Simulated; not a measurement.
# SnS (F-43m): comparison of functionals at one structure from a Python script

How far apart do the functionals lie for SnS (F-43m) at one structure? The task is a comparison of functionals at one structure, for SnS (F-43m).

Program: an electronic-structure code through its Python package. The levels of theory stand in the script. These are calculated values, not measurements.

## (1) Starting point

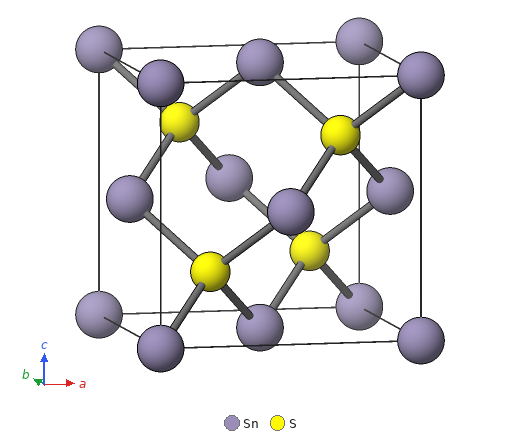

The structure that the script starts from, seen slightly off an axis (tin purple, sulfur yellow). The cell is the conventional one. Atoms on cell faces are repeated.

The script reads sns.vasp:

```text
SnS
1.0
   0.00000000    3.26514200    3.26514200
   3.26514200    0.00000000    3.26514200
   3.26514200    3.26514200    0.00000000
Sn S
1 1
Direct
   0.00000000    0.00000000    0.00000000
   0.75000000    0.75000000    0.75000000
```

## (2) Script

Contents of xc_sns.py:

```python
"""Functional comparison for SnS (totals differ with the potentials too)."""

import dft
from ase.io import read


def main() -> None:
    atoms = read("sns.vasp", format="vasp")
    structure = dft.Crystal.from_ase(atoms)

    base = (
        structure.calculation()
        .kpoints(6)
        .occupations("Fixed")
        .band_table()
    )

    rows = []
    for value in ["blyp", "lda", "pbesol"]:
        r = base.functional(value).run().report
        rows.append((value, r["free_energy_ev"] / len(r["lattice"]["sites"]), r["n_iterations"], r["gap_by_band_count_ev"], r["n_kpoints"]))

    print("  functional   F/atom (eV)    iterations  gap by band count (eV)      k-points")
    for row in rows:
        print(f"{str(row[0]):>12s}  {row[1]:12.5f}  {row[2]:12d}  {row[3]:22.3f}  {row[4]:12d}")


if __name__ == "__main__":
    main()
```

## (3) The input behind the calls

The package turns the script's settings into the engine's input (first run):

```yaml
crystal:
  lattice:
    - [0.0, 3.265142, 3.265142]
    - [3.265142, 0.0, 3.265142]
    - [3.265142, 3.265142, 0.0]
  atoms:
    - { symbol: Sn, position: [0.0, 0.0, 0.0] }
    - { symbol: S, position: [0.7499999999999999, 0.7499999999999999, 0.7499999999999999] }
kpoints:
  mp_grid:
    grid: [6, 6, 6]
hamiltonian:
  xc: blyp
scf:
  occupations:
    method: fixed
output:
  eigenvalues: true
```

## (4) Launch

Started as:

```bash
$ python xc_sns.py
```

Output:

```text
DeckWarning: basis.ecutwfc = 420 eV, auto-derived from the records' recommended cutoffs: set by Sn (normal level)
  functional   F/atom (eV)    iterations  gap by band count (eV)      k-points
        blyp   -3473.91587             7                   0.386            16
         lda   -3374.57896             6                   0.198            16
      pbesol   -3417.43719             6                   0.236            16
```

(Warnings from the package without file and line.)

Run time: 6.4 s. Hardware: 1 thread of Arm Neoverse V1, shared host; peak memory 0.42 GiB.

## (5) What changed from run to run

The engine's inputs for the other runs:

Run 2, against run 1:

```diff
@@ -13 +13 @@
-  xc: blyp
+  xc: lda
```

Run 3, against run 1:

```diff
@@ -13 +13 @@
-  xc: blyp
+  xc: pbesol
```

## (6) The runs side by side

The 3 runs, in the order started:

```
run  functional  energy (eV/atom)  gap on the mesh (eV)  SCF cycles  CPU time (s)
  1        blyp        -3473.9159                  0.39           7           1.8
  2         lda        -3374.5790                  0.20           6           1.6
  3      pbesol        -3417.4372                  0.24           6           1.6
```

Totals under unlike functionals or potentials can't be compared directly.

## (7) What came out

| quantity | value |
| --- | --- |
| runs compared | 3 |
| gap on the mesh | 0.20 (lda) to 0.39 eV (blyp) |

The gap on the mesh runs from 0.20 eV (lda) to 0.39 eV (blyp). Notes:
- This cell is a computed structure, which may not be the phase found in nature.
- Gaps and levels are Kohn-Sham values on a finite set of k-points, without spin-orbit coupling.
- Total energies of different functionals can't be compared; pressures, moments and gaps at this one structure can.
